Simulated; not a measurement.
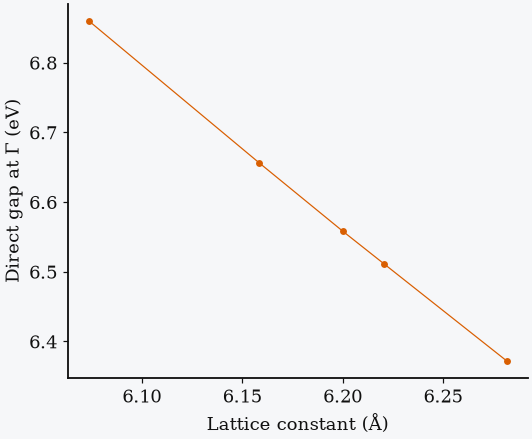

Direct gap at Γ.

System: fluorite-type BaF₂, space group Fm-3m, 3 atoms in the primitive cell. The cell is scaled uniformly. Level of theory: LDA, built-in PAW set, no spin polarisation, no spin-orbit coupling, 8×8×8 k mesh, 420 eV cutoff, Fermi-Dirac smearing of 0.01 eV.

Question: How does this gap move from a = 6.074 Å to a = 6.282 Å?

Answer: Γ falls by 0.49 eV.

Question: What is the deformation potential dE/d ln V?

Answer: A straight line against ln V has a slope of −4.8 eV at Γ.

The values:
| cell | Γ (eV) | pressure (GPa) |
| --- | --- | --- |
| a = 6.074 Å | 6.86 | −1.0 |
| a = 6.158 Å | 6.66 | −3.5 |
| a = 6.200 Å | 6.56 | −4.6 |
| a = 6.221 Å | 6.51 | −5.0 |
| a = 6.282 Å | 6.37 | −6.3 |

The smallest gap over all k points computed is 6.71, 6.54, 6.45, 6.41 and 6.29 eV in turn; it lies up to 0.15 eV under the lowest value plotted. The PAW data sets were made with another functional. Spin-orbit coupling is left out, which matters for Ba. LDA, GGA and most meta-GGA functionals understate gaps.

Cost: 5 timed runs behind this (inputs of 3 atoms) took 3.6 to 18 s of wall time each (median 4 s), on one thread of Arm Neoverse V1. Launch command: `dft run input.yaml --threads 1 --pin off --max-ram 4096MiB --backend cpu --events-out ev --progress --plain --runs-dir out`. The hosts were shared with other jobs. The program was a development build.
